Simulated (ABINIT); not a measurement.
## Single-point calculation of SnO (part 1 of 3)

- system: SnO (P1, 4 atoms in the cell)
- method: Kohn-Sham DFT of a periodic cell, BLYP, JTH PAW PBE v2.0, no spin polarisation (ABINIT 10.8.3)

The structure derives from a Materials Project entry.

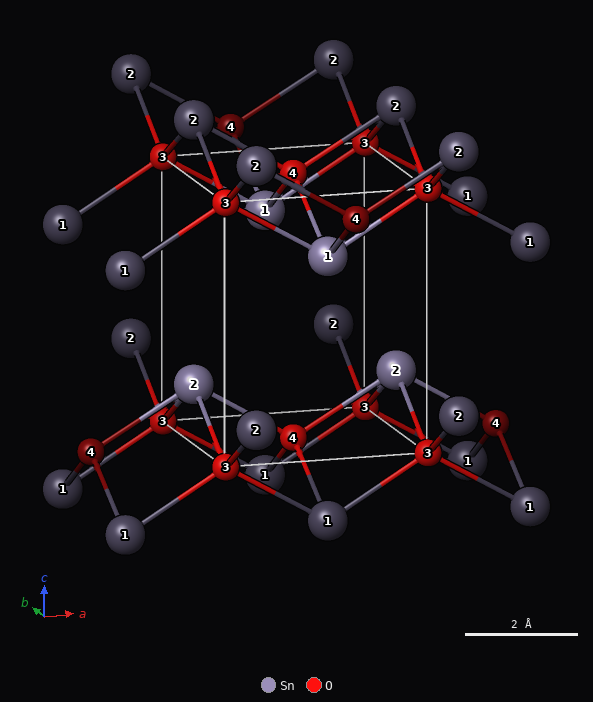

Figure 1. The structure as given in the input (ball-and-stick view of the cell of the calculation, seen slightly off an axis; neighbours outside the cell are drawn fainter; atoms are numbered from 1 in the order of the input). An atom can appear more than once, as a periodic image. Near neighbours in the periodic cell (some may lie outside the picture): Sn has 4 O at 2.17 to 2.24 Å; O has 4 Sn at 2.17 to 2.24 Å.

## Key numbers

- outcome: converged
- space group (tolerance 0.01 Å): P1 (1)
- electrons treated: 40
- free energy: −4668.7219 eV
- Fermi energy: 6.768 eV
- gap on the k-point mesh: 0.63 eV
- pressure: 10.32 GPa
- largest force (length of the vector): 1.364 eV/Å
- hardware: 1 thread of Arm Neoverse V1, 24 GiB of memory available, shared host
- wall time: 93 s
- peak memory: 0.16 GiB

## Notes

The cell is under a pressure of 10.3 GPa at this level, so it is not at its volume of zero pressure.

## The input
```
# Pseudopotentials
pp_dirpath "./"
pseudos "Sn.GGA_PBE-JTH.xml, O.GGA_PBE-JTH.xml"

# Structure
acell 3*1.0 Angstrom
rprim
     3.8136952200     0.0000000000     0.0000000000
     0.0000000000     3.8136952200     0.0000000000
     0.0000000000     0.0000000000     4.8869133000
ntypat 2
znucl 50 8
natom 4
typat 1 1 2 2
xred
     0.5091850000    -0.0043280000     0.7697660000
     0.0031930000     0.5007510000     0.2249020000
     0.0068460000     0.0034470000    -0.0019050000
     0.4935640000     0.4956290000    -0.0016140000
chkprim 0
chksymtnons 0
tolsym 1.0e-6

# Plane-wave basis
ecut 23.0
pawecutdg 45.0
pawxcdev 0

# k points
kptopt 1
ngkpt 4 4 4
nshiftk 1
shiftk 0.0 0.0 0.0

# Exchange and correlation
ixc -106131

# Bands and occupations
nband 24
occopt 6
tsmear 0.00367493

# SCF cycle
nstep 100
tolvrs 1.0e-9

# Output
iomode 3
prtwf 0
prtden 0
prteig 0
prtebands 0
prtvol 2
```

Launch command:
```bash
abinit run.abi > log 2>&1
```

## Log
```
.Version 10.8.3 of ABINIT
 Symmetries : space group P1 (#  1); Bravais aP (primitive triclinic)
================================================================================
 Values of the parameters that define the memory need of the present run
     intxc =       0    ionmov =       0      iscf =      17    lmnmax =      18
     lnmax =       6     mgfft =      40  mpssoang =       3    mqgrid =    3001
     natom =       4  nloc_mem =       2    nspden =       1   nspinor =       1
    nsppol =       1      nsym =       1    n1xccc =       1    ntypat =       2
    occopt =       6   xclevel =       2
       mpw =        2542          nfft =       40960          nkpt =          36
 PAW method is used; the additional fine FFT grid is defined by:
   mgfftf=        60    nfftf =    121500
================================================================================
================================================================================

--------------------------------------------------------------------------------
------------- Echo of variables that govern the present computation ------------
--------------------------------------------------------------------------------
 -outvars: echo values of preprocessed input variables --------
            acell      1.8897261259E+00  1.8897261259E+00  1.8897261259E+00 Bohr
              amu      1.18710000E+02  1.59994000E+01
          chkprim           0
      chksymtnons           0
             ecut      2.30000000E+01 Hartree
              ixc     -106131
         kptrlatt        4    0    0      0    4    0      0    0    4
          kptrlen      2.88273580E+01
            natom           4
            nband          24
            ngfft          32      32      40
          ngfftdg          45      45      60
             nkpt          36
            nstep         100
             nsym           1
           ntypat           2
           occopt           6
        pawecutdg      4.50000000E+01 Hartree
         pawxcdev           0
           prtden           0
        prtebands           0
           prteig           0
           prtvol           2
            prtwf           0
            rprim      3.8136952200E+00  0.0000000000E+00  0.0000000000E+00
                       0.0000000000E+00  3.8136952200E+00  0.0000000000E+00
                       0.0000000000E+00  0.0000000000E+00  4.8869133000E+00
          spgroup           1
           tolsym      1.00000000E-06
           tolvrs      1.00000000E-09
           tsmear      3.67493000E-03 Hartree
            typat      1  1  2  2
           useylm           1
           xangst      1.9418764006E+00 -1.6505672912E-02  3.7617797033E+00
                       1.2177128837E-02  1.9097116951E+00  1.0990765750E+00
                       2.6108557476E-02  1.3145807423E-02 -9.3095698365E-03
                       1.8823026676E+00  1.8901779482E+00 -7.8874780662E-03
            xcart      3.6696145675E+00 -3.1191201328E-02  7.1087333852E+00
                       2.3011438503E-02  3.6088320832E+00  2.0769537181E+00
                       4.9338023172E-02  2.4841975734E-02 -1.7592537341E-02
                       3.5570365278E+00  3.5719186513E+00 -1.4905173369E-02
             xred      5.0918500000E-01 -4.3280000000E-03  7.6976600000E-01
                       3.1930000000E-03  5.0075100000E-01  2.2490200000E-01
                       6.8460000000E-03  3.4470000000E-03 -1.9050000000E-03
                       4.9356400000E-01  4.9562900000E-01 -1.6140000000E-03
            znucl       50.00000    8.00000

================================================================================

 chkinp: Checking input parameters for consistency.

================================================================================
== DATASET  1 ==================================================================

--- !DatasetInfo
iteration_state: {dtset: 1, }
dimensions: {natom: 4, nkpt: 36, mband: 24, nsppol: 1, nspinor: 1, nspden: 1, mpw: 2542, }
cutoff_energies: {ecut:  23.0, pawecutdg:  45.0, }
electrons: {nelect:   4.00000000E+01, charge:   0.00000000E+00, occopt:   6.00000000E+00, tsmear:   3.67493000E-03, }
meta: {optdriver: 0, ionmov: 0, optcell: 0, iscf: 17, paral_kgb: 0, }
...

 Real(R)+Recip(G) space primitive vectors, cartesian coordinates (Bohr,Bohr^-1):
 R(1)=  7.2068395  0.0000000  0.0000000  G(1)=  0.1387571  0.0000000  0.0000000
 R(2)=  0.0000000  7.2068395  0.0000000  G(2)=  0.0000000  0.1387571  0.0000000
 R(3)=  0.0000000  0.0000000  9.2349277  G(3)=  0.0000000  0.0000000  0.1082846
 Unit cell volume ucvol=  4.7964862E+02 bohr^3
 Angles (23,13,12)=  9.00000000E+01  9.00000000E+01  9.00000000E+01 degrees

 Coarse grid specifications (used for wave-functions):

 getcut: wavevector=  0.0000  0.0000  0.0000  ngfft=  32  32  40
         ecut(hartree)=     23.000   => boxcut(ratio)=   2.00631

 Fine grid specifications (used for densities):

 getcut: wavevector=  0.0000  0.0000  0.0000  ngfft=  45  45  60
         ecut(hartree)=     45.000   => boxcut(ratio)=   2.02179

--- Pseudopotential description ------------------------------------------------
- pspini: atom type   1  psp file is ./Sn.GGA_PBE-JTH.xml
 Pseudopotential format is: paw10
 basis_size (lnmax)=  6 (lmn_size= 18), orbitals=   0   0   1   1   2   2
 Spheres core radius: rc_sph= 2.51086398
 Shapefunction is BESSEL type: shapef(r,l)=aa(1,l)*jl(q(1,l)*r)+aa(2,l)*jl(q(2,l)*r)
 Radius for shape functions =  1.40702157
 Compensation charge density is not taken into account in XC energy/potential

- pspini: atom type   2  psp file is ./O.GGA_PBE-JTH.xml
 Pseudopotential format is: paw10
 basis_size (lnmax)=  4 (lmn_size=  8), orbitals=   0   0   1   1
 Spheres core radius: rc_sph= 1.41465230
 Shapefunction is SIN type: shapef(r)=[sin(pi*r/rshp)/(pi*r/rshp)]**2
 Radius for shape functions =  1.20231231
 Compensation charge density is not taken into account in XC energy/potential

   2.42505719E+03                                ecore*ucvol(ha*bohr**3)
--------------------------------------------------------------------------------

================================================================================

--- !BeginCycle
iteration_state: {dtset: 1, }
solver: {iscf: 17, nstep: 100, nline: 4, wfoptalg: 10, }
tolerances: {tolvrs: 1.00E-09, }
...

     iter   Etot(hartree)      deltaE(h)  residm     nres2
 ETOT  1  -171.50485968459    -1.715E+02 4.114E-01 3.993E+01
 ETOT  2  -171.59984153768    -9.498E-02 4.467E-02 2.079E+01
 ETOT  3  -171.57240167716     2.744E-02 1.068E-02 8.807E-01
 ETOT  4  -171.57261772060    -2.160E-04 2.634E-02 1.226E-01
 ETOT  5  -171.57232077835     2.969E-04 3.971E-03 5.779E-03
 ETOT  6  -171.57237173484    -5.096E-05 3.099E-03 4.451E-03
 ETOT  7  -171.57236500744     6.727E-06 4.609E-04 7.986E-04
 ETOT  8  -171.57236412509     8.823E-07 7.757E-04 7.085E-05
 ETOT  9  -171.57236409194     3.315E-08 3.583E-04 2.743E-05
 ETOT 10  -171.57236407637     1.557E-08 4.791E-04 1.783E-06
 ETOT 11  -171.57236409111    -1.474E-08 2.625E-04 7.855E-07
 ETOT 12  -171.57236409013     9.848E-10 3.601E-04 9.295E-08
 ETOT 13  -171.57236409015    -2.461E-11 1.809E-04 1.227E-08
 ETOT 14  -171.57236409015     2.132E-12 2.721E-04 7.678E-09
 ETOT 15  -171.57236409015     2.302E-12 1.919E-04 2.985E-09
 ETOT 16  -171.57236409015     3.951E-12 1.871E-04 5.528E-10

 At SCF step   16       nres2   =  5.53E-10 < tolvrs=  1.00E-09 =>converged.

 Cartesian components of stress tensor (hartree/bohr^3)
  sigma(1 1)= -3.58934028E-04  sigma(3 2)= -3.16970004E-07
  sigma(2 2)= -3.55562986E-04  sigma(3 1)=  6.00149124E-06
  sigma(3 3)= -3.37642092E-04  sigma(2 1)= -1.12761041E-06

--- !ResultsGS
iteration_state: {dtset: 1, }
comment   : Summary of ground state results
lattice_vectors:
- [  7.2068395,   0.0000000,   0.0000000, ]
- [  0.0000000,   7.2068395,   0.0000000, ]
- [  0.0000000,   0.0000000,   9.2349277, ]
lattice_lengths: [   7.20684,    7.20684,    9.23493, ]
lattice_angles: [ 90.000,  90.000,  90.000, ] # degrees, (23, 13, 12)
lattice_volume:   4.7964862E+02
convergence: {deltae:  3.951E-12, res2:  5.528E-10, residm:  1.871E-04, diffor: null, }
etotal    :  -1.71572364E+02
entropy   :   0.00000000E+00
fermie    :   2.48709206E-01
cartesian_stress_tensor: # hartree/bohr^3
- [ -3.58934028E-04,  -1.12761041E-06,   6.00149124E-06, ]
- [ -1.12761041E-06,  -3.55562986E-04,  -3.16970004E-07, ]
- [  6.00149124E-06,  -3.16970004E-07,  -3.37642092E-04, ]
pressure_GPa:   1.0318E+01
xred      :
- [  5.0918E-01,  -4.3280E-03,   7.6977E-01, Sn]
- [  3.1930E-03,   5.0075E-01,   2.2490E-01, Sn]
- [  6.8460E-03,   3.4470E-03,  -1.9050E-03,  O]
- [  4.9356E-01,   4.9563E-01,  -1.6140E-03,  O]
cartesian_forces: # hartree/bohr
- [ -2.44401233E-03,   6.57780882E-04,  -2.46966848E-02, ]
- [ -1.73848247E-03,  -1.99000476E-05,   2.64623536E-02, ]
- [ -3.81096699E-03,  -3.62204219E-03,  -5.83775634E-04, ]
- [  7.99346179E-03,   2.98416136E-03,  -1.18189316E-03, ]
force_length_stats: {min:   5.28993885E-03, max:   2.65194056E-02, mean:   1.63122949E-02, }
...

 Integrated electronic density in atomic spheres:
 ------------------------------------------------
 Atom  Sphere_radius  Integrated_density
    1        2.51086         11.92639074
    2        2.51086         11.93383885
    3        1.41465          4.58200283
    4        1.41465          4.58260108

================================================================================

 ----iterations are completed or convergence reached----

 Mean square residual over all n,k,spin=   90.649E-08; max=  18.711E-05
   0.0000  0.0000  0.0000    1  5.75136E-07 kpt; spin; max resid(k); each band:
  3.52E-14 3.24E-15 3.73E-15 2.88E-15 1.00E-15 1.85E-15 9.12E-15 1.05E-15
  1.68E-15 2.14E-15 1.76E-13 1.84E-13 1.52E-13 1.60E-13 2.01E-13 1.56E-13
  2.49E-13 2.41E-13 2.41E-13 1.82E-13 4.77E-14 5.64E-14 5.75E-07 8.82E-08
   0.2500  0.0000  0.0000    1  1.02360E-05 kpt; spin; max resid(k); each band:
  3.57E-14 2.77E-14 3.34E-15 2.41E-15 1.50E-15 3.32E-15 1.40E-15 1.17E-15
  2.15E-15 1.00E-15 1.69E-13 1.81E-13 1.67E-13 1.05E-13 2.20E-13 2.07E-13
  2.37E-13 1.82E-13 2.06E-13 1.80E-13 9.59E-14 3.66E-12 8.41E-10 1.02E-05
   0.5000  0.0000  0.0000    1  1.06917E-04 kpt; spin; max resid(k); each band:
  3.21E-14 3.58E-14 2.05E-15 2.97E-15 2.77E-15 2.43E-15 2.06E-15 1.54E-15
  1.99E-16 2.61E-16 1.64E-13 1.66E-13 1.49E-13 1.66E-13 2.36E-13 2.32E-13
  2.42E-13 1.88E-13 8.35E-14 1.77E-13 3.17E-13 2.47E-13 1.07E-04 1.41E-05
   0.0000  0.2500  0.0000    1  1.40085E-06 kpt; spin; max resid(k); each band:
  3.62E-14 2.81E-14 1.83E-15 3.49E-15 2.09E-15 3.24E-15 1.73E-15 8.91E-16
  1.07E-15 1.32E-15 1.69E-13 1.80E-13 1.67E-13 1.02E-13 2.14E-13 2.12E-13
  2.40E-13 1.97E-13 2.06E-13 1.78E-13 8.41E-14 8.38E-13 1.29E-07 1.40E-06
   0.2500  0.2500  0.0000    1  1.36423E-11 kpt; spin; max resid(k); each band:
  3.67E-14 3.29E-14 2.77E-15 1.51E-15 2.69E-15 1.43E-15 1.38E-15 1.34E-15
  1.24E-15 1.50E-15 1.69E-13 1.81E-13 1.69E-13 1.47E-13 1.72E-13 2.31E-13
  2.05E-13 1.41E-13 1.97E-13 1.52E-13 7.32E-14 6.14E-14 1.21E-11 1.36E-11
   0.5000  0.2500  0.0000    1  2.15280E-12 kpt; spin; max resid(k); each band:
  3.56E-14 3.48E-14 1.06E-15 2.38E-15 1.80E-15 1.93E-15 7.34E-16 1.62E-15
  1.37E-15 9.87E-16 1.67E-13 1.71E-13 1.65E-13 1.65E-13 2.01E-13 1.97E-13
  2.01E-13 1.88E-13 4.70E-14 1.29E-13 7.90E-14 7.89E-14 1.34E-12 2.15E-12
  -0.2500  0.2500  0.0000    1  1.35113E-09 kpt; spin; max resid(k); each band:
  3.65E-14 3.31E-14 2.76E-15 1.70E-15 2.66E-15 1.47E-15 1.36E-15 1.34E-15
  1.18E-15 1.53E-15 1.69E-13 1.81E-13 1.69E-13 1.48E-13 1.72E-13 2.31E-13
  2.08E-13 1.40E-13 1.95E-13 1.51E-13 7.28E-14 6.12E-14 1.57E-11 1.35E-09
   0.0000  0.5000  0.0000    1  1.56055E-04 kpt; spin; max resid(k); each band:
  4.59E-14 2.58E-14 1.79E-15 1.32E-15 2.48E-15 2.87E-15 9.92E-16 8.40E-16
  2.94E-16 3.44E-16 1.65E-13 1.66E-13 1.37E-13 1.78E-13 2.24E-13 2.20E-13
  2.14E-13 2.04E-13 1.49E-13 1.20E-13 1.47E-13 1.42E-13 3.46E-05 1.56E-04
   0.2500  0.5000  0.0000    1  1.82277E-11 kpt; spin; max resid(k); each band:
  4.54E-14 2.70E-14 1.69E-15 1.44E-15 1.50E-15 1.68E-15 9.15E-16 1.68E-15
  1.14E-15 1.16E-15 1.66E-13 1.71E-13 1.64E-13 1.66E-13 1.99E-13 1.99E-13
  1.95E-13 2.09E-13 1.37E-13 6.60E-14 8.19E-14 7.54E-14 1.25E-11 1.82E-11
   0.5000  0.5000  0.0000    1  1.87024E-13 kpt; spin; max resid(k); each band:
  6.32E-14 1.46E-14 7.18E-16 8.55E-16 1.03E-15 9.54E-16 7.46E-16 1.13E-15
  1.26E-15 1.32E-15 1.41E-13 1.82E-13 1.75E-13 1.67E-13 6.60E-14 6.66E-14
  1.87E-13 1.87E-13 1.20E-13 1.20E-13 3.91E-14 1.20E-14 5.20E-14 5.27E-14
   0.0000  0.0000  0.2500    1  2.35533E-13 kpt; spin; max resid(k); each band:
  3.51E-14 2.83E-15 3.32E-15 3.60E-15 9.96E-16 3.33E-15 7.56E-15 1.11E-15
  1.65E-15 1.85E-15 1.77E-13 1.84E-13 1.13E-13 2.26E-13 2.26E-13 9.65E-14
  2.36E-13 2.03E-13 1.98E-13 1.77E-13 2.98E-14 4.11E-14 4.08E-14 2.06E-14
   0.2500  0.0000  0.2500    1  1.13866E-05 kpt; spin; max resid(k); each band:
  3.64E-14 2.77E-14 3.30E-15 2.36E-15 1.91E-15 3.16E-15 1.33E-15 1.56E-15
  1.06E-15 1.83E-15 1.70E-13 1.78E-13 1.42E-13 1.75E-13 2.15E-13 1.59E-13
  2.17E-13 1.98E-13 1.99E-13 1.80E-13 9.22E-14 1.18E-13 4.22E-12 1.14E-05
   0.5000  0.0000  0.2500    1  1.87107E-04 kpt; spin; max resid(k); each band:
  3.21E-14 3.78E-14 2.18E-15 3.01E-15 2.55E-15 2.32E-15 2.00E-15 3.07E-16
  1.75E-15 3.25E-16 1.64E-13 1.68E-13 1.45E-13 1.44E-13 2.00E-13 1.93E-13
  2.27E-13 2.22E-13 1.81E-13 1.74E-13 1.69E-13 1.78E-13 8.87E-06 1.87E-04
  -0.2500  0.0000  0.2500    1  3.08733E-05 kpt; spin; max resid(k); each band:
```
